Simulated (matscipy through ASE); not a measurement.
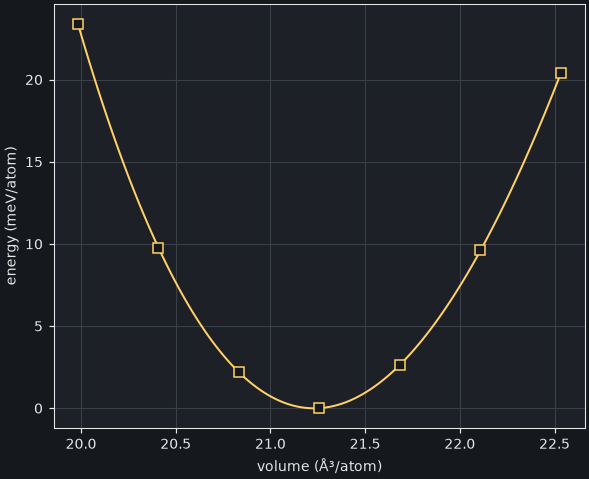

The picture above shows the energy against volume.

Calculation (matscipy through ASE ASE 3.29.0, matscipy 1.3.0): interatomic potential or force field; energies at scaled volumes of the given cell, shape and fractions fixed unless a setting frees them, counted from the fit's minimum, third-order Birch-Murnaghan fit.

Q: For which of these solids was it computed?
A. C, Fd-3m (No. 227)
B. Si, I4/mmm (No. 139)
C. Al, P6_3/mmc (No. 194)

A: B, Si: energy from 0.01 meV/atom to 23.40 meV/atom, V0 21.23 Å³/atom, B0 91.4 GPa. The others give: C, energy from 0.01 meV/atom to 29.07 meV/atom, V0 5.667 Å³/atom, B0 426 GPa; Al, energy from 0.01 meV/atom to 48.42 meV/atom, V0 17.63 Å³/atom, B0 57.5 GPa.

For Al, limits of the calculation: the fit and the printed pressures may not fully agree, or the minimum may lie near the end of the range; the atomic fractions, and in a volume scan the shape, are frozen while scaling, which makes layered, chain and framework solids too stiff.

For Si, limits of the calculation: the atomic fractions, and in a volume scan the shape, are frozen while scaling, which makes layered, chain and framework solids too stiff.

Cost: 3 timed runs behind this needed 0.69 to 1.6 s of wall time each, on one thread of various Arm Neoverse and Intel Xeon processors. The hosts were shared with other jobs, which can slow a run.
